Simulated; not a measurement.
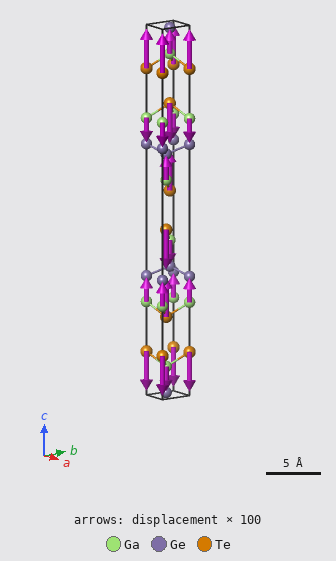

This is a relaxation of crystalline GaGeTe (built on the database structure type). The starting structure is drawn; purple arrows show the displacements (the part carried along by the change of the cell is left out), magnified 100 times.

A ball-and-stick model of the conventional cell (3 times the calculation's cell), seen slightly off an axis. Lengths and directions refer to the drawn axes.

All numbers below come from DFT, r2SCAN+rVV10, plane waves, PAW. Set-up: plane-wave cutoff 500 eV; k-point mesh 6 × 6 × 6; occupations fermi dirac; smearing width 0.03 eV; no spin polarisation; cell and atoms relaxed; force threshold 0.01 eV/Å; at most 120 steps.

Which element moves most?

Tellurium: up to 0.037 Å, against 0.023 Å for gallium.

What happened in the run?

The largest moves relative to the cell, 0.037 Å, are those of Te atoms. By element the largest moves are Te 0.037 Å, Ga 0.023 Å, Ge 0.002 Å. The drawn cell changes as follows: a = b 4.056 → 4.054 Å (0.0 %), c 34.786 → 35.006 Å (+0.6 %); the volume changes by +0.6 %. Near-neighbour distances that change, for instance: Ga–Ge 2.431 → 2.425 Å. The space group stays R-3m (No. 166). The energy falls by 0.4 meV per atom in 3 accepted moves (5 points after the start). The largest force component goes from 0.078 to 0.00045 eV/Å. Pressure: −0.12 GPa at the start and 0.00 GPa at the end. The line search rejected the trial step at point 1 of the run, counted from 0. At 1 point the geometry stayed and the basis and grid were re-selected for the new cell (energy shift of less than 0.05 meV per atom at most each time). The run took 2.7 min on 2 threads of Arm Neoverse V1, on a shared host, peak memory 1.2 GiB.
